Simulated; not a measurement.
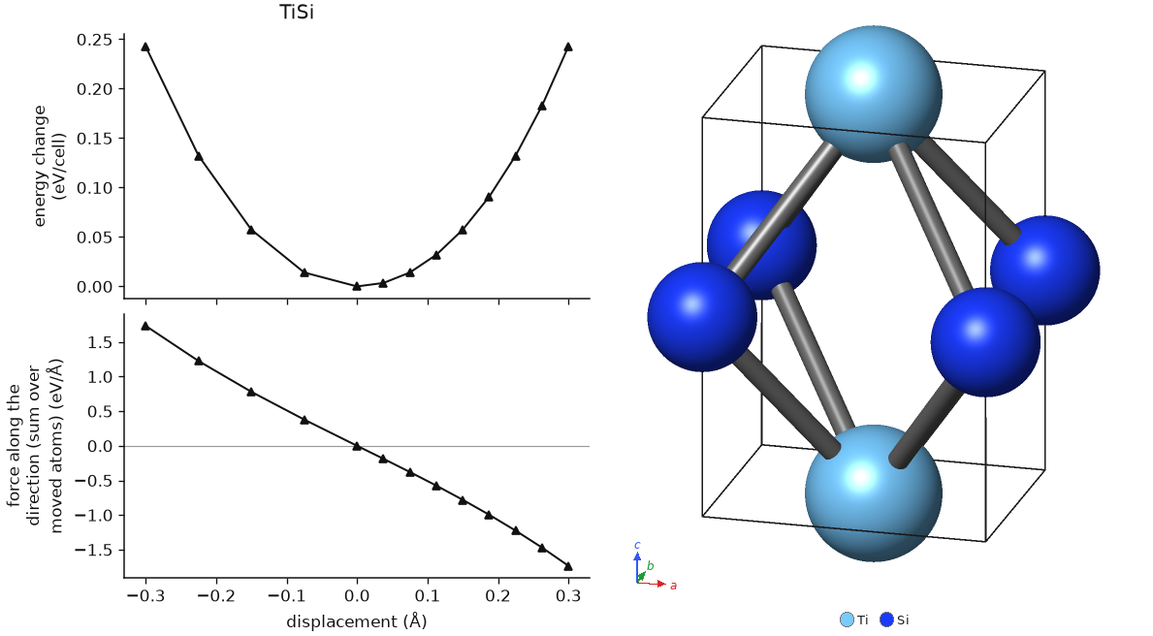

Plotted: energy change and force along the direction (sum over moved atoms) against displacement for TiSi, space group Cmmm (No. 65). The cell is drawn beside the plot.

Structure:
```
CELL_PARAMETERS angstrom
1.81618 -2.11762 0.00000
1.81618 2.11762 0.00000
0.00000 0.00000 3.80393
ATOMIC_POSITIONS crystal
Ti 0.50000 0.50000 0.00000
Si 0.00000 0.00000 0.50000
```

Method: all atoms of one element of a crystal moved along a line, all else fixed, by plane-wave density functional theory with PAW datasets, free energies less that of the undisturbed cell; scalar-relativistic. Level: PBE, no spin polarisation.

```csv
setting,value
wave cutoff,420 eV
k mesh,18×18×12
occupations,Gaussian
smearing width,0.15 eV
k shift,"(0, 0, 0) (mesh steps)"
start,as given
moved element,Si
direction,"(0.5774, 0.5774, 0.5774) (Cartesian unit vector)"
```

The points at displacement −0.225, −0.075, 0.15 and 0.3 follow from computed ones by symmetry.

Is the given structure stable along this path?

Answer. Yes: the energy rises on both sides of the starting structure, which is therefore a minimum along this path.

What does the force along the direction (sum over moved atoms) do across the range?

Answer. It falls from 1.73 eV/Å at displacement −0.3000 Å to −1.73 eV/Å at 0.3000 Å, and changes sign near 0.000 Å.

Note: reference crystal is not relaxed.

The computed values:

```json
{"displacement (Å)": "-0.3000", "energy change (eV/cell)": "0.2428", "force along the direction (sum over moved atoms) (eV/Å)": "1.73"}
{"displacement (Å)": "-0.2250", "energy change (eV/cell)": "0.1323", "force along the direction (sum over moved atoms) (eV/Å)": "1.23"}
{"displacement (Å)": "-0.1500", "energy change (eV/cell)": "0.0574", "force along the direction (sum over moved atoms) (eV/Å)": "0.78"}
{"displacement (Å)": "-0.0750", "energy change (eV/cell)": "0.0141", "force along the direction (sum over moved atoms) (eV/Å)": "0.38"}
{"displacement (Å)": "0.0000", "energy change (eV/cell)": "0.0000", "force along the direction (sum over moved atoms) (eV/Å)": "0.00"}
{"displacement (Å)": "0.0375", "energy change (eV/cell)": "0.0035", "force along the direction (sum over moved atoms) (eV/Å)": "-0.19"}
{"displacement (Å)": "0.0750", "energy change (eV/cell)": "0.0141", "force along the direction (sum over moved atoms) (eV/Å)": "-0.38"}
{"displacement (Å)": "0.1125", "energy change (eV/cell)": "0.0320", "force along the direction (sum over moved atoms) (eV/Å)": "-0.58"}
{"displacement (Å)": "0.1500", "energy change (eV/cell)": "0.0574", "force along the direction (sum over moved atoms) (eV/Å)": "-0.78"}
{"displacement (Å)": "0.1875", "energy change (eV/cell)": "0.0907", "force along the direction (sum over moved atoms) (eV/Å)": "-1.00"}
{"displacement (Å)": "0.2250", "energy change (eV/cell)": "0.1323", "force along the direction (sum over moved atoms) (eV/Å)": "-1.23"}
{"displacement (Å)": "0.2625", "energy change (eV/cell)": "0.1828", "force along the direction (sum over moved atoms) (eV/Å)": "-1.47"}
{"displacement (Å)": "0.3000", "energy change (eV/cell)": "0.2428", "force along the direction (sum over moved atoms) (eV/Å)": "-1.73"}
```

Run times: 9 of the runs behind this (PBE single point; inputs of 2 atoms) took 16 to 94 s of wall time each (median 62 s), on one thread of Arm Neoverse V1. Launch command: `dft run input.yaml --threads 1 --pin off --max-ram 2560MiB --backend cpu --events-out ev --progress --plain --runs-dir out`. The hosts were shared, and the program was a development build.
